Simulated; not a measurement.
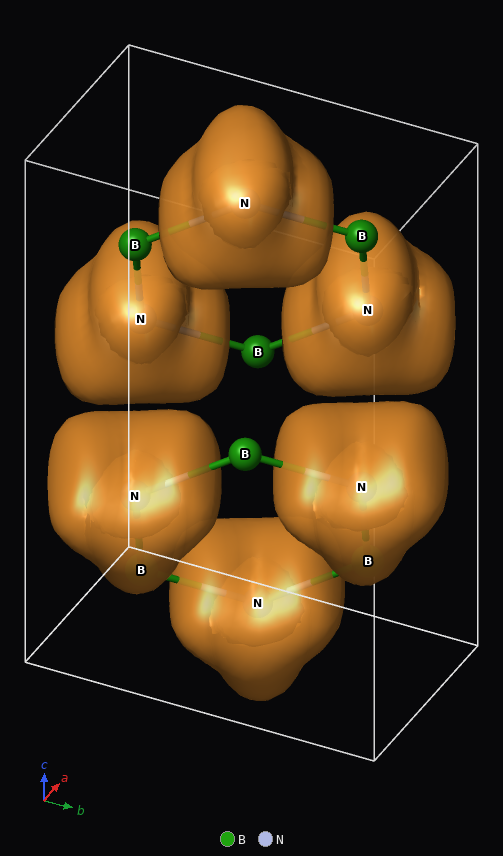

Figure. BN. Isosurface of the electron localisation function at 0.7 (orange), seen at an oblique angle. Only the valence region is drawn (cores and ρ < 0.01 e/Å³ removed). Sticks mark near contacts.

Space group Cmcm; changed on purpose from its base cell (strain +0.0100 x Voigt [1, -1, 0, 0, 0, 0], atoms carried along); computed pressure about 3 GPa in this cell.

All numbers below come from an electronic-structure code, DFT PBE, scalar-relativistic, plane waves, PAW.

The calculation's input:

```
crystal:
  lattice:
    - [2.5290316213, 0.0, 0.0]
    - [-1.2645158107, 2.1468352225, 0.0]
    - [0.0, 0.0, 6.6612]
  atoms:
    - { symbol: B, position: [0.3333333333, 0.6666666667, 0.25] }
    - { symbol: B, position: [0.6666666667, 0.3333333333, 0.75] }
    - { symbol: "N", position: [0.3333333333, 0.6666666667, 0.75] }
    - { symbol: "N", position: [0.6666666667, 0.3333333333, 0.25] }
basis:
  ecutwfc: 420
kpoints:
  mp_grid: { grid: [12, 12, 4] }
hamiltonian:
  xc: pbe
scf:
  occupations: { method: gaussian, width: 0.05 }
output:
  forces: true
  stress: true
  eigenvalues: true
  write_density: true
  write_potential: true
  elf: true
  volumetric_format: npy
```

Run with:

```sh
dft run input.yaml --threads 1 --pin off --max-ram 2560MiB --backend cpu --events-out ev --progress --plain --runs-dir out
```

Below, planes, directions and counts refer to the conventional cell (a = 2.53 Å, b = 4.29 Å, c = 6.66 Å, α = 90.00°, β = 90.00°, γ = 90.00°).

Question: Describe the localisation domains.

Answer: The ELF exceeds this value in four regions on N in which the atom's valence shell and bonds are merged, counted in one cell of 8 atoms. Any copies at cell faces, edges or corners count once. Along the contacts the grid gives the following. B–N (1.43 Å): the ELF peaks at about 0.95 between the atoms, as expected for a polar covalent bond.

The PBE single point behind this (4 atoms in its input) took 4.8 s of wall time on one thread of Arm Neoverse V1, with a peak memory of 0.32 GiB. The host was shared, and the program was a development build.
